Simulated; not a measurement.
# Two runs on Al3GaN4

System: Al3GaN4 (Pm, 8 atoms in the cell).
Method of the first run: DFT PBE, scalar-relativistic, plane waves, PAW, no spin polarisation.

The structure derives from a Materials Project entry. Text and figures count atoms from 1; the logs count them from 0 in places.

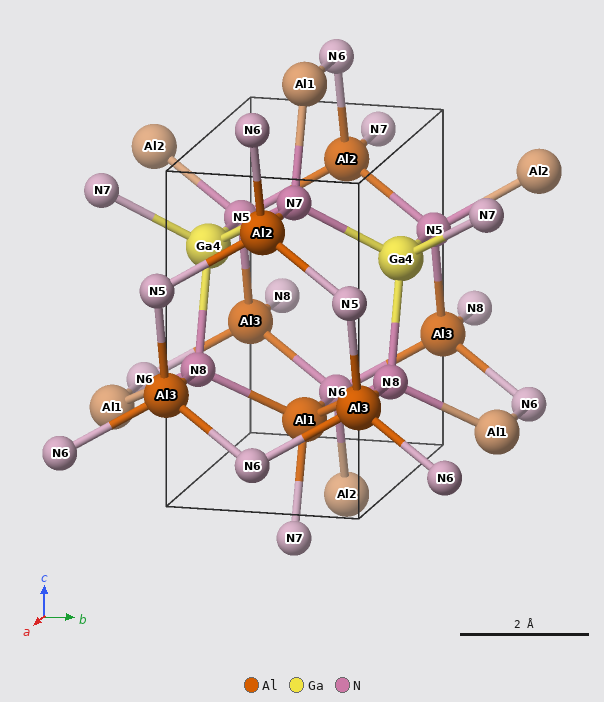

**Figure 1.** The structure as given in the input (ball-and-stick view of the cell of the calculation, seen slightly off an axis; neighbours outside the cell are drawn fainter; atoms are numbered from 1 in the order of the input). Near neighbours in the crystal (not all of them lie inside the picture): Al has 4 N at 1.87 to 1.90 Å; Ga has 4 N at 1.93 to 1.96 Å; N has 3 Al at 1.89 to 1.90 Å and 1 Ga at 1.95 to 1.96 Å; N has 4 Al at 1.90 Å; N has 2 Al at 1.87 to 1.89 Å and 2 Ga at 1.93 Å.

### Input file, the first run
```yaml
crystal:
  lattice:
    - [5.0376935905, 0.0, 0.0]
    - [0.0, 3.12543778, 0.0]
    - [-0.0033559659, 0.0, 5.4111720837]
  atoms:
    - { symbol: Al, position: [0.50009873, 0.5, 0.16728039] }
    - { symbol: Al, position: [0.00076357, 0.5, 0.83496431] }
    - { symbol: Al, position: [0.00088655, 0.0, 0.3315828] }
    - { symbol: Ga, position: [0.49971489, 0.0, 0.66616374] }
    - { symbol: "N", position: [0.11013543, 0.0, 0.66629554] }
    - { symbol: "N", position: [0.12258652, 0.5, 0.16717386] }
    - { symbol: "N", position: [0.62590355, 0.5, 0.84127752] }
    - { symbol: "N", position: [0.62350976, 0.0, 0.32526284] }
basis:
  ecutwfc: 600
kpoints:
  mp_grid: { grid: [6, 8, 4] }
hamiltonian:
  xc: pbe
scf:
  occupations: { method: gaussian, width: 0.02 }
output:
  forces: true
  stress: true
  eigenvalues: true
  write_density: true
  write_potential: true
  elf: true
  volumetric_format: npy
```

Command:
```bash
dft run input.yaml --threads 2 --pin off --max-ram 5120MiB --backend cpu --events-out ev --progress --plain --runs-dir out
```

Hardware: 2 threads of Intel Xeon @ 2.50GHz (Skylake/Cascade Lake), 189 GiB of memory available, shared host.

### Output, shortened to warnings, some set-up lines, iterations and results (the first run)
```
Basis set: ecut = 600 eV, 2833 PW (Γ), exchange–correlation on 90×50×90 points (8 copies of the dense FFT grid, shifted against one another)
Symmetry: 2 space group operations
k-points: 70 of 192 (time reversal used)
Initial density: superposition of atomic densities (neutral atoms: chi_scale 0, normalization atom), corrected by the library's trained network
[...]
SCF iter   1: F=—  HF=-6940.629675 eV  |F-HF|=—  |Δ(HF+E_count)|=         —  Δρ=1.44e-3  dr2=3.21e-3  ethr=1.77e-3  ⟨swp⟩=6.9  Hψ=10003  notcnv=0  defer=2
SCF iter   2: F=—  HF=-6940.629554 eV  |F-HF|=—  |Δ(HF+E_count)|=   1.21e-4  Δρ=7.76e-4  dr2=8.04e-4  ethr=7.64e-6  ⟨swp⟩=2.0  Hψ=4210  notcnv=0  defer=164
SCF iter   3: F=—  HF=-6940.629446 eV  |F-HF|=—  |Δ(HF+E_count)|=   1.08e-4  Δρ=3.27e-4  dr2=1.84e-4  ethr=1.91e-6  ⟨swp⟩=2.7  Hψ=3524  notcnv=0  defer=164
SCF iter   4: F=—  HF=-6940.629403 eV  |F-HF|=—  |Δ(HF+E_count)|=   4.37e-5  Δρ=9.53e-5  dr2=9.47e-6  ethr=4.37e-7  ⟨swp⟩=2.0  Hψ=2987  notcnv=0  defer=164
SCF iter   5: F=—  HF=-6940.629391 eV  |F-HF|=—  |Δ(HF+E_count)|=   1.11e-5  Δρ=4.09e-5  dr2=1.24e-6  ethr=2.25e-8  ⟨swp⟩=2.0  Hψ=3231  notcnv=0  defer=164
SCF iter   6: F=—  HF=-6940.629391 eV  |F-HF|=—  |Δ(HF+E_count)|=   2.10e-7  Δρ=1.77e-5  dr2=2.19e-7  ethr=2.94e-9  ⟨swp⟩=2.0  Hψ=3268  notcnv=0  defer=164
SCF iter   7: F=-6940.629391 eV  HF=-6940.629391 eV  |F-HF|=3.71e-9  |Δ(HF+E_count)|=   4.14e-8  Δρ=5.15e-6  dr2=1.72e-8  ethr=2.38e-10  ⟨swp⟩=12.7  Hψ=14282  notcnv=0
SCF 1 converged in 7 iterations: F = -6940.629391 eV  dr2 = 1.72e-8
SCF converged after 7 iterations
Free energy (F): -6940.629391 eV
Harris-Foulkes:  -6940.629391 eV  (|F-HF|=3.71e-9)
Internal energy: -6940.629391 eV  (E = F + TS)
E sigma→0 (E₀):  -6940.629391 eV
Fermi energy:    9.609299 eV
--- Per-component energies (eV) ---
  E_band       = 28.869833
  E_kinetic    = 725.857182
  E_local      = -3161.942344  (includes V_loc(G=0)·N_el)
  E_nonlocal   = 641.701858
  E_hartree    = 1394.877553
  E_xc         = -434.483757
  E_vxc        = -458.276026  (∫ρ·V_xc dr)
  E_paw        = -3906.485309  (= ΣΔE_a)
  E_vpaw       = -508.228316  (= ΣTr[D̂ρ^β])
  E_aug_tail   = 0.000050  (compensation charges beyond the density's cutoff)
  E_ewald      = -2200.154624
  E_smearing   = -0.000000  (= −TS)
  E_closure    = 0.000000  (closes the sum)
  Σ components = -6940.629391   (vs F -6940.629391, Δ=0.00e0)
--- Forces (eV/Å), atoms counted from 1 ---
  atom   1  Al    -0.00166637     0.00000000     0.01090616
  atom   2  Al     0.02334606     0.00000000     0.01793700
  atom   3  Al     0.01859297     0.00000000    -0.01842865
  atom   4  Ga    -0.02196347     0.00000000    -0.00509928
  atom   5  N     -0.00828618     0.00000000    -0.00547031
  atom   6  N      0.00559111     0.00000000     0.00440648
  atom   7  N     -0.01405571    -0.00000000    -0.00667158
  atom   8  N     -0.00153712    -0.00000000     0.00243957
  max |Σ_I F_I| component: 2.13e-5 eV/Å
--- Stress (GPa, compression-positive) ---
        5.007663       0.000000      -0.014874
        0.000000       4.999480       0.000000
       -0.014900       0.000000       4.987671
  P = ⅓ Tr σ = 4.9983 GPa (49.983 kbar)
```

The second run used a changed input.

### The two runs side by side

```tsv
quantity	the first run	the second run
outcome	converged	converged
free energy per atom (eV)	−867.5787	−867.5788
gap on the mesh (eV)	3.58	3.58
pressure (GPa)	5.00	4.99
largest force (eV/Å)	0.029	0.029
SCF iterations	7	7
irreducible k-points	70	70
plane waves at Γ	2833	3575
wall time (shared host)	60 s	79 s
```

Which change of the input explains these differences?

The change (lines with − go, lines with + come):
```diff
-  ecutwfc: 600
+  ecutwfc: 700
```

The free energy of the second run is 0.12 meV per atom lower, which measures how much it depends on this numerical setting. More plane waves can only lower the energy of a fixed Hamiltonian, so the higher cutoff gives the lower value. The number of SCF iterations is the same. The plane waves at Γ go from 2833 to 3575.

### Output, shortened to warnings, some set-up lines, iterations and results (the second run)
```
Basis set: ecut = 700 eV, 3575 PW (Γ), exchange–correlation on 90×54×96 points (8 copies of the dense FFT grid, shifted against one another)
Symmetry: 2 space group operations
k-points: 70 of 192 (time reversal used)
Initial density: superposition of atomic densities (neutral atoms: chi_scale 0, normalization atom), corrected by the library's trained network
[...]
SCF iter   1: F=—  HF=-6940.631301 eV  |F-HF|=—  |Δ(HF+E_count)|=         —  Δρ=1.42e-3  dr2=3.20e-3  ethr=1.77e-3  ⟨swp⟩=7.0  Hψ=10927  notcnv=0
SCF iter   2: F=—  HF=-6940.630557 eV  |F-HF|=—  |Δ(HF+E_count)|=   7.45e-4  Δρ=7.85e-4  dr2=7.94e-4  ethr=7.63e-6  ⟨swp⟩=2.1  Hψ=4032  notcnv=0  defer=195
SCF iter   3: F=—  HF=-6940.630454 eV  |F-HF|=—  |Δ(HF+E_count)|=   1.03e-4  Δρ=3.61e-4  dr2=2.05e-4  ethr=1.89e-6  ⟨swp⟩=2.5  Hψ=3339  notcnv=0  defer=195
SCF iter   4: F=—  HF=-6940.630391 eV  |F-HF|=—  |Δ(HF+E_count)|=   6.24e-5  Δρ=1.00e-4  dr2=1.48e-5  ethr=4.88e-7  ⟨swp⟩=2.0  Hψ=3248  notcnv=0  defer=195
SCF iter   5: F=—  HF=-6940.630342 eV  |F-HF|=—  |Δ(HF+E_count)|=   4.87e-5  Δρ=5.30e-5  dr2=2.30e-6  ethr=3.53e-8  ⟨swp⟩=2.0  Hψ=3252  notcnv=0  defer=195
SCF iter   6: F=—  HF=-6940.630342 eV  |F-HF|=—  |Δ(HF+E_count)|=   9.77e-9  Δρ=1.81e-5  dr2=2.30e-7  ethr=5.48e-9  ⟨swp⟩=2.0  Hψ=3268  notcnv=0  defer=195
SCF iter   7: F=-6940.630342 eV  HF=-6940.630342 eV  |F-HF|=5.95e-10  |Δ(HF+E_count)|=   5.06e-8  Δρ=5.14e-6  dr2=1.84e-8  ethr=2.38e-10  ⟨swp⟩=13.8  Hψ=16319  notcnv=0
SCF 1 converged in 7 iterations: F = -6940.630342 eV  dr2 = 1.84e-8
  Residual-converged pass: ⟨swp⟩=1.0  Hψ=2312  notcnv=0  max |occ|·‖R‖ = 7.1e-9 eV (tolerance 1.0e-8 eV)  dr2=1.84e-8  dr2_onsite=3.50e-9  max |Δocc| = 0.0e0
SCF converged after 7 iterations
Free energy (F): -6940.630342 eV
Harris-Foulkes:  -6940.630342 eV  (|F-HF|=5.95e-10)
Internal energy: -6940.630342 eV  (E = F + TS)
E sigma→0 (E₀):  -6940.630342 eV
Fermi energy:    9.609253 eV
--- Per-component energies (eV) ---
  E_band       = 28.868723
  E_kinetic    = 725.893032
  E_local      = -3161.944229  (includes V_loc(G=0)·N_el)
  E_nonlocal   = 641.665968
  E_hartree    = 1394.876061
  E_xc         = -434.492292
  E_vxc        = -458.287214  (∫ρ·V_xc dr)
  E_paw        = -3906.474263  (= ΣΔE_a)
  E_vpaw       = -508.213453  (= ΣTr[D̂ρ^β])
  E_aug_tail   = 0.000004  (compensation charges beyond the density's cutoff)
  E_ewald      = -2200.154624
  E_smearing   = -0.000000  (= −TS)
  E_closure    = -0.000000  (closes the sum)
  Σ components = -6940.630342   (vs F -6940.630342, Δ=0.00e0)
--- Forces (eV/Å), atoms counted from 1 ---
  atom   1  Al    -0.00161583     0.00000000     0.01089994
  atom   2  Al     0.02333178     0.00000000     0.01791769
  atom   3  Al     0.01859083     0.00000000    -0.01840946
  atom   4  Ga    -0.02192533     0.00000000    -0.00509229
  atom   5  N     -0.00829550     0.00000000    -0.00548360
  atom   6  N      0.00555879     0.00000000     0.00442186
  atom   7  N     -0.01407466    -0.00000000    -0.00668712
  atom   8  N     -0.00155387    -0.00000000     0.00245204
  max |Σ_I F_I| component: 1.91e-5 eV/Å
--- Stress (GPa, compression-positive) ---
        5.003020       0.000000      -0.014880
        0.000000       4.995034       0.000000
       -0.014906       0.000000       4.983318
  P = ⅓ Tr σ = 4.9938 GPa (49.938 kbar)
```
